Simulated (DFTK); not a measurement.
# GaN (P6_3mc) in DFTK: further runs

The runs below take GaN through band structure, with BJ06, PBEsol.

Everything below comes from runs of DFTK 0.8.2. Logs are shortened: lines on timing, memory, paths and dates and some standing lists are left out, and cuts for length are marked.

**Measured values to compare with.**

From “Studying electronic properties in GaN without electrical contacts using γ-γ vs e−-γ Perturbed Angular Correlations”, 2019, pmc:6823545, for a bulk crystal of GaN: band gap 3.503 ± 0.005 eV (direct).

The results are compared with them further down.

## (1) The crystal as given

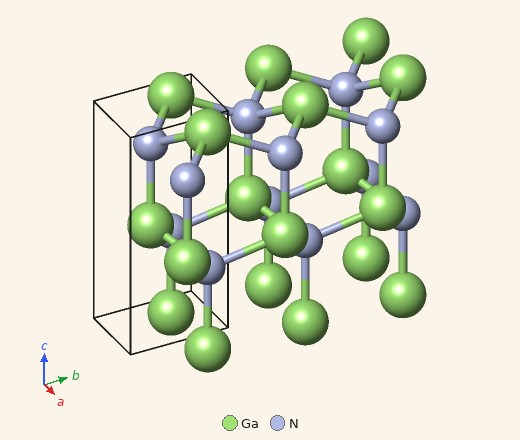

The structure, seen slightly off an axis (gallium green, nitrogen light blue).

## (2) Band structure, BJ06

Input file run.jl:

```julia
using DFTK
using PseudoPotentialData
using Unitful, UnitfulAtomic
using LinearAlgebra, Printf
include("save.jl")
disable_threading()

lines     = readlines("POSCAR")
lattice   = austrip(1u"Å") * parse(Float64, lines[2]) * hcat([parse.(Float64, split(l)) for l in lines[3:5]]...)
symbols   = vcat([fill(Symbol(s), parse(Int, n)) for (s, n) in zip(split(lines[6]), split(lines[7]))]...)
positions = [parse.(Float64, split(l)[1:3]) for l in lines[9:8+length(symbols)]]
pseudopotentials = Dict(:Ga => "Ga.upf", :N => "N.upf")
elements = Dict(s => ElementPsp(s, pseudopotentials; rcut=10.0) for s in unique(symbols))
atoms    = [elements[s] for s in symbols]

build_model(lattice, positions; symmetries=true) =
    model_DFT(lattice, atoms, positions;
              functionals=[:mgga_x_tb09, :lda_c_pw],
              temperature=austrip(0.05u"eV"),
              smearing=Smearing.FermiDirac(),
              symmetries)
Ecut  = 45.0  # hartree
kgrid = [6, 6, 3]
tol   = 1e-6
to_GPa = ustrip(uconvert(u"GPa", 1u"hartree/bohr^3"))

model = build_model(lattice, positions)
basis = PlaneWaveBasis(model; Ecut, kgrid)
display(basis)
scfres = self_consistent_field(basis;
                               tol,
                               nbandsalg=AdaptiveBands(model; n_bands_converge=23),
                               solver=ScfAndersonSolver())
display(scfres.energies)
@printf "Fermi level: %.6f eV\n" ustrip(auconvert(u"eV", something(scfres.εF, NaN)))
println("Levels at the first k-point (eV): ", round.(ustrip.(auconvert.(u"eV", scfres.eigenvalues[1][1:scfres.n_bands_converge])); digits=4))
save_scf!(scfres)

points = Dict("G" => [0.0, 0.0, 0.0], "A" => [0.0, 0.0, 0.5], "H" => [0.3333333333, 0.3333333333, 0.5], "K" => [0.3333333333, 0.3333333333, 0.0], "L" => [0.5, 0.0, 0.5], "M" => [0.5, 0.0, 0.0])
segments = [("G", "M", 6), ("M", "K", 4), ("K", "G", 7), ("G", "A", 3), ("A", "L", 6), ("L", "H", 4), ("H", "A", 7), ("L", "M", 3), ("K", "H", 3)]
kcoords = vcat([[points[a] + t * (points[b] - points[a]) for t in range(0, 1, n)] for (a, b, n) in segments]...)
bands = compute_bands(scfres, ExplicitKpoints(kcoords); n_bands=25, tol=1e-5)
for (k, ε) in zip(bands.basis.kpoints, bands.eigenvalues)
    @printf "%d %8.4f %8.4f %8.4f " k.spin k.coordinate...
    println(join([@sprintf("%9.4f", e) for e in ustrip.(auconvert.(u"eV", ε .- scfres.εF))]))
end
results["band_energies"] = rows(bands.eigenvalues); results["band_kpoints"] = rows(kcoords)
```

Input file POSCAR:

```
GaN
1.0
    3.1800000000      0.0000000000      0.0000000000
   -1.5900000000      2.7539607840      0.0000000000
    0.0000000000      0.0000000000      5.1660000000
Ga N
2 2
Direct
    0.6666666667      0.3333333333      0.5000000000
    0.3333333333      0.6666666667      0.0000000000
    0.6666666667      0.3333333333      0.8750000000
    0.3333333333      0.6666666667      0.3750000000
```

Potentials or basis: SG15 1.2 (PBE).

The run is started by

```console
$ julia --threads=1 run.jl  # save.jl only writes the numbers to a file and isn't shown; printed stress counts tension as positive; times include loading and compiling
```

Standard output:

```text
PlaneWaveBasis discretization:

    Ecut                 : 45.0 Ha
    fft_size             : (40, 40, 64), 102400 total points
    kgrid                : MonkhorstPack([6, 6, 3])
    num.   red. kpoints  : 108
    num. irred. kpoints  : 21

    Discretized Model(mgga_x_tb09+lda_c_pw, 3D):
        lattice (in Bohr)    : [6.00933   , -3.00466  , 0         ]
                               [0         , 5.20423   , 0         ]
                               [0         , 0         , 9.76233   ]
        unit cell volume     : 305.31 Bohr³

        atoms                : Ga₂N₂
        atom potentials      : ElementPsp(:Ga, "Ga.upf")
                               ElementPsp(:Ga, "Ga.upf")
                               ElementPsp(:N, "N.upf")
                               ElementPsp(:N, "N.upf")

        num. electrons       : 36
        spin polarization    : none
        temperature          : 0.0018375 Ha
        smearing             : DFTK.Smearing.FermiDirac()

        terms                : Kinetic()
                               AtomicLocal()
                               AtomicNonlocal()
                               Ewald(nothing)
                               PspCorrection()
                               Hartree()
                               Xc(mgga_x_tb09, lda_c_pw)
                               Entropy()
n     Energy            log10(ΔE)   log10(Δρ)   log10(Δτ)   Diag   Δtime
---   ---------------   ---------   ---------   ---------   ----   ------
  1   -129.4297651127                   -0.38        1.45    5.9    7.03s
  2   -130.8300484306        0.15       -0.17        0.57    3.7    5.17s
  3   -130.3874752131   +   -0.35       -0.76        0.36    4.6    4.96s
  4   -130.6513725432       -0.58       -1.21       -0.38    4.1    4.59s
  5   -130.6284791188   +   -1.64       -1.67       -1.27    2.0    3.16s
  6   -130.6237389280   +   -2.32       -2.31       -1.73    1.0    3.31s
  7   -130.6228596608   +   -3.06       -3.15       -2.08    3.0    3.25s
  8   -130.6233644933       -3.30       -3.46       -2.55    2.8    3.68s
  9   -130.6237032804       -3.47       -4.25       -3.74    2.0    3.31s
 10   -130.6236996926   +   -5.45       -4.69       -4.10    2.9    4.10s
 11   -130.6236925855   +   -5.15       -5.39       -4.91    2.0    3.18s
 12   -130.6236920608   +   -6.28       -5.88       -5.37    3.1    3.70s
 13   -130.6236919567   +   -6.98       -6.24       -5.57    2.1    3.80s
Energy breakdown (in Ha):
    Kinetic             127.8282149
    AtomicLocal         -105.3997918
    AtomicNonlocal      -81.0446040
    Ewald               -117.0034742
    PspCorrection       8.0016577
    Hartree             39.2412335
    Xc                  -2.2469280
    Entropy             -0.0000000

    total               -130.623691956714
Fermi level: 5.591380 eV
Levels at the first k-point (eV): [-12.0658, -10.522, -6.4446, -6.4135, -6.4135, -6.2958, -6.2958, -5.9145, -5.9145, -5.7611, -5.7611, -5.1619, -3.0168, 3.3167, 3.3167, 4.4898, 4.5705, 4.5705, 6.6122, 8.7343, 14.0699, 14.0699, 14.2195]
1   0.0000   0.0000   0.0000  -17.6572 -16.1134 -12.0360 -12.0049 -12.0049 -11.8871 -11.8871 -11.5059 -11.5059 -11.3524 -11.3524 -10.7532  -8.6082  -2.2746  -2.2746  -1.1016  -1.0208  -1.0208   1.0208   3.1430   8.4786   8.4786   8.6281   9.3254  10.4181
1   0.1000   0.0000   0.0000  -17.5443 -16.0604 -12.0253 -11.9901 -11.9825 -11.8740 -11.8553 -11.5209 -11.5077 -11.3944 -11.3485 -10.6910  -8.4673  -2.9980  -2.4997  -1.8429  -1.2215  -1.1310   1.7563   3.7428   7.7902   8.4843   8.7318   9.4735  10.0525
1   0.2000   0.0000   0.0000  -17.2297 -15.9272 -11.9970 -11.9420 -11.9316 -11.8166 -11.7699 -11.5587 -11.5001 -11.4598 -11.3394 -10.5543  -8.0717  -4.5017  -3.2265  -3.0308  -1.5992  -1.4309   2.8616   4.6595   6.7676   7.9852   9.2148   9.2156  10.3388
1   0.3000   0.0000   0.0000  -16.7912 -15.7828 -11.9611 -11.8894 -11.8642 -11.6790 -11.6620 -11.5919 -11.4796 -11.4608 -11.3280 -10.3941  -7.5903  -5.9198  -4.6312  -3.6128  -2.2372  -1.8035   3.7324   4.7259   6.1374   7.5333   9.3820   9.4389  10.7282
1   0.4000   0.0000   0.0000  -16.3717 -15.7044 -11.9562 -11.8733 -11.7644 -11.6312 -11.5770 -11.5332 -11.4013 -11.3153 -11.2744 -10.3529  -7.6766  -6.3743  -5.6747  -4.0459  -3.0084  -2.0997   4.0929   4.5610   5.5343   7.5960   9.2725   9.7014  11.4046
1   0.5000   0.0000   0.0000  -16.1792 -15.7000 -11.9599 -11.8709 -11.7024 -11.6667 -11.5465 -11.5120 -11.3716 -11.3088 -10.8175 -10.6682  -7.8185  -6.6859  -5.6697  -4.2050  -3.4425  -2.2113   4.1044   4.5648   5.2835   7.7216   9.2026   9.7632  11.6407
[... 35 lines left out ...]
1   0.3333   0.3333   0.2500  -15.8026 -15.8026 -11.9433 -11.7586 -11.7586 -11.6029 -11.5055 -11.5055 -11.4739 -11.4689 -10.4508 -10.4508  -7.3179  -7.3179  -6.3639  -4.4567  -3.5374  -3.5374   5.1446   6.1433   6.1433   7.6376   8.3769   8.3769  12.4600
1   0.3333   0.3333   0.5000  -15.7749 -15.7749 -11.8253 -11.8253 -11.7720 -11.7720 -11.4897 -11.4897 -11.4839 -11.4839 -10.4144 -10.4144  -7.6578  -7.6578  -5.4836  -5.4836  -2.8290  -2.8290   5.3949   5.3949   6.6514   6.6514   8.1079   8.1079  13.0256
```

Run time: 90 s. Hardware: 1 thread of AMD EPYC 9R45 (Zen 5), shared host; peak memory 1.9 GiB.

What came out:

- Band gap on the k mesh: 2.04 eV, direct
- Band gap along the path: 2.04 eV, direct

Levels at the corners of the path, in eV from the valence-band top:
| point | band 14 | band 15 | band 16 | band 17 | band 18 | band 19 | band 20 | band 21 | band 22 | band 23 |
| --- | --- | --- | --- | --- | --- | --- | --- | --- | --- | --- |
| Γ | -1.25 | -1.25 | -0.08 | 0.00 | 0.00 | 2.04 | 4.16 | 9.50 | 9.50 | 9.65 |
| M | -5.67 | -4.65 | -3.18 | -2.42 | -1.19 | 5.13 | 5.59 | 6.30 | 8.74 | 10.22 |
| K | -5.83 | -5.69 | -3.30 | -3.30 | -2.93 | 5.40 | 7.75 | 7.75 | 8.91 | 10.16 |
| Γ | -1.25 | -1.25 | -0.08 | 0.00 | 0.00 | 2.04 | 4.16 | 9.50 | 9.50 | 9.65 |
| A | -3.92 | -0.65 | -0.65 | -0.65 | -0.65 | 4.25 | 4.25 | 8.54 | 8.54 | 10.12 |
| L | -6.97 | -2.26 | -2.26 | -2.19 | -2.19 | 4.51 | 4.51 | 7.73 | 7.73 | 10.32 |
| H | -6.64 | -4.46 | -4.46 | -1.81 | -1.81 | 6.42 | 6.42 | 7.67 | 7.67 | 9.13 |
| A | -3.92 | -0.65 | -0.65 | -0.65 | -0.65 | 4.25 | 4.25 | 8.54 | 8.54 | 10.12 |
| L | -6.97 | -2.26 | -2.26 | -2.19 | -2.19 | 4.51 | 4.51 | 7.73 | 7.73 | 10.32 |
| M | -5.67 | -4.65 | -3.18 | -2.42 | -1.19 | 5.13 | 5.59 | 6.30 | 8.74 | 10.22 |
| K | -5.83 | -5.69 | -3.30 | -3.30 | -2.93 | 5.40 | 7.75 | 7.75 | 8.91 | 10.16 |
| H | -6.64 | -4.46 | -4.46 | -1.81 | -1.81 | 6.42 | 6.42 | 7.67 | 7.67 | 9.13 |

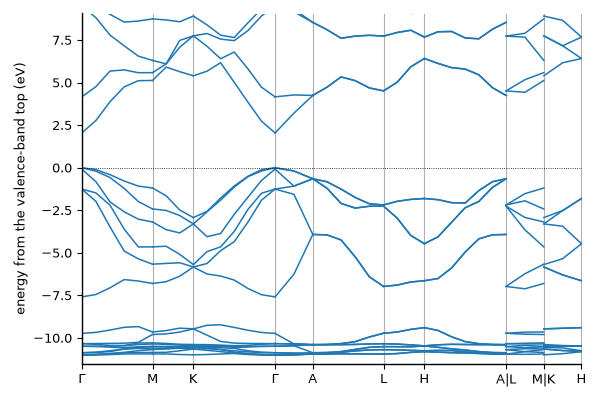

Bands along the path. Deeper bands lie below the picture.

Caveat: the program leaves the constant c of mgga_x_tb09 at 1, so the potential is Becke-Johnson's (BJ06) and not Tran and Blaha's, with levels but no total energy; the potentials were made for another functional, which shifts forces and pressure.

## (3) Band structure, PBEsol

Changes to run.jl since step 2:

```diff
@@ -17,3 +17,3 @@
     model_DFT(lattice, atoms, positions;
-              functionals=[:mgga_x_tb09, :lda_c_pw],
+              functionals=PBEsol(),
               temperature=austrip(0.05u"eV"),
@@ -21,4 +21,4 @@
               symmetries)
-Ecut  = 45.0  # hartree
-kgrid = [6, 6, 3]
+Ecut  = 30.0  # hartree
+kgrid = [9, 9, 4]
 tol   = 1e-6
@@ -31,8 +31,15 @@
                                tol,
-                               nbandsalg=AdaptiveBands(model; n_bands_converge=23),
-                               solver=ScfAndersonSolver())
+                               nbandsalg=AdaptiveBands(model; n_bands_converge=23))
 display(scfres.energies)
 @printf "Fermi level: %.6f eV\n" ustrip(auconvert(u"eV", something(scfres.εF, NaN)))
+forces = compute_forces_cart(scfres)
+println("Forces (eV/Å)")
+for (s, f) in zip(symbols, forces)
+    @printf "%-3s %12.6f %12.6f %12.6f\n" s ustrip.(auconvert.(u"eV/Å", f))...
+end
+stress = compute_stresses_cart(scfres)
+println("Stress (GPa)")
+display(round.(stress * to_GPa; digits=4))
 println("Levels at the first k-point (eV): ", round.(ustrip.(auconvert.(u"eV", scfres.eigenvalues[1][1:scfres.n_bands_converge])); digits=4))
-save_scf!(scfres)
+save_scf!(scfres; forces, stress)
```

POSCAR is that of step 2.

Potentials or basis: SPMS 1.0 (PBE).

The run is started by

```console
$ julia --threads=1 run.jl  # save.jl only writes the numbers to a file and isn't shown; printed stress counts tension as positive; times include loading and compiling
```

It took 100 s on 1 thread of AMD EPYC 9R45 (Zen 5), shared host; peak memory 1.9 GiB.

The run converged. Its results:

```yaml
Free_energy: -4571.5363 eV
Largest_force: 0.131 eV/Å
Band_gap_on_the_k_mesh: 1.90 eV, direct
Band_gap_along_the_path: 1.90 eV, direct
```

Forces on the atoms (eV/Å):
```
Ga   0.000  0.000 -0.130
Ga   0.000  0.000 -0.130
N    0.000  0.000  0.131
N    0.000  0.000  0.131
```

Levels at the corners of the path, in eV from the valence-band top:
```
point  band 16  band 17  band 18  band 19  band 20  band 21
    Γ    -0.06     0.00     0.00     1.90     4.22     9.18
    M    -2.82    -2.31    -1.00     4.95     5.54     5.98
    K    -3.09    -3.09    -2.76     4.99     7.85     7.85
    Γ    -0.06     0.00     0.00     1.90     4.22     9.18
    A    -0.55    -0.55    -0.55     4.22     4.22     8.46
    L    -1.99    -1.96    -1.96     4.31     4.31     7.77
    H    -4.30    -1.53    -1.53     6.41     6.41     7.22
    A    -0.55    -0.55    -0.55     4.22     4.22     8.46
    L    -1.99    -1.96    -1.96     4.31     4.31     7.77
    M    -2.82    -2.31    -1.00     4.95     5.54     5.98
    K    -3.09    -3.09    -2.76     4.99     7.85     7.85
    H    -4.30    -1.53    -1.53     6.41     6.41     7.22
```

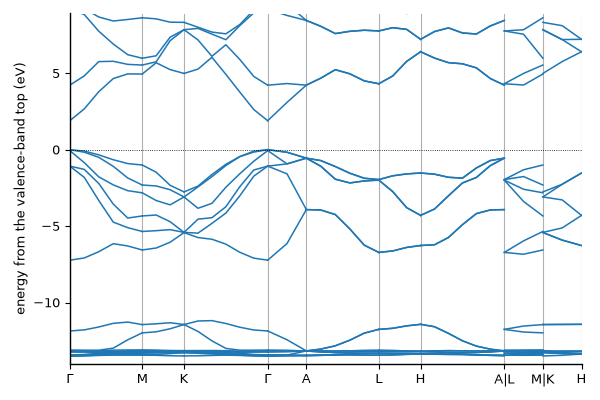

Bands along the path. Deeper bands lie below the picture.

Caveat: the cutoff is short for these potentials, so energies and forces aren't converged, fitted volumes are rough and the log's stress (off by 3 to 10 GPa or more in trials) isn't used; the potentials were made for another functional, which shifts forces and pressure.

## (4) Comparison with measurements

Step 2. Against the measured gap of GaN, 3.503 eV (direct; quoted in “Studying electronic properties in GaN without electrical contacts using γ-γ vs e−-γ Perturbed Angular Correlations”, 2019, pmc:6823545), the calculated 2.04 eV is off by -1.46 eV. Spin-orbit coupling on Ga is left out. The value is that of BJ06, without temperature or zero-point motion.

Step 3. Against the measured gap of GaN, 3.503 eV (direct; quoted in “Studying electronic properties in GaN without electrical contacts using γ-γ vs e−-γ Perturbed Angular Correlations”, 2019, pmc:6823545), the calculated 1.90 eV is off by -1.61 eV. Spin-orbit coupling on Ga is left out. The value is that of PBEsol, without temperature or zero-point motion. Semilocal functionals fall short of measured gaps as a rule.
